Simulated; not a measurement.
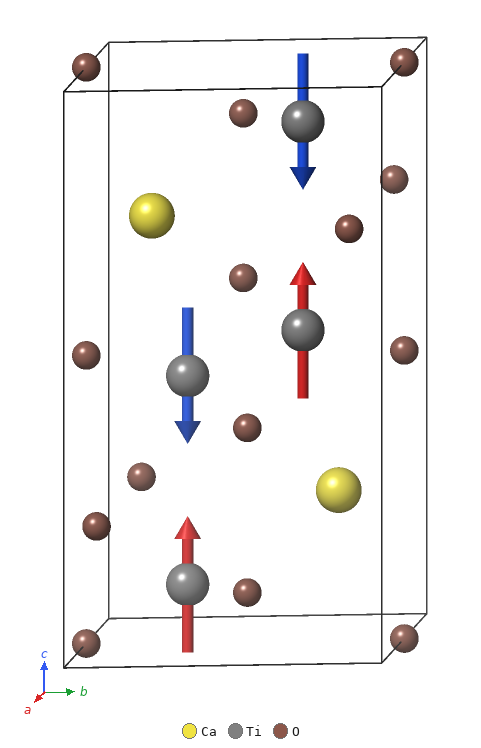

We look at a spheres-only model of the crystal slightly off an axis. The frame is the cell (the run's own, in a reduced setting); atoms at its boundary are shown with their periodic copies. Arrows are the site magnetic moments above 0.25 μB (those induced on non-metal atoms are left out); longer means larger, and red and blue are up and down (without spin-orbit coupling the axis itself is arbitrary).

This is the lowest state found for CaTi₂O₄. Level of theory and settings: DFT, PAW plane waves, PBE+U, a 420 eV plane-wave basis, k-points about 0.35 Å⁻¹ apart, Methfessel-Paxton smearing of 0.07 eV, U = 6.72 eV and J = 0.62 eV on Ti d, collinear spins.

Q: Describe the spin arrangement.

A: Antiferromagnetic (within this cell). Site moments: 2 Ti +0.7 μB and 2 Ti −0.7 μB. The net spin moment of the whole cell is 0.0 μB.

The initial geometry was a structure as deposited in the Crystallography Open Database, scaled to 99.9 % of the listed volume. A relaxation with the program, DFT, PAW plane waves, PBE+U gave the geometry drawn.

The run behind this (14 atoms in its input) took 14 min of wall time on 2 threads of Intel Xeon Platinum 8488C (Sapphire Rapids), with a peak memory of 1.2 GiB. The host was shared, so the time is rough. The program was a development build.
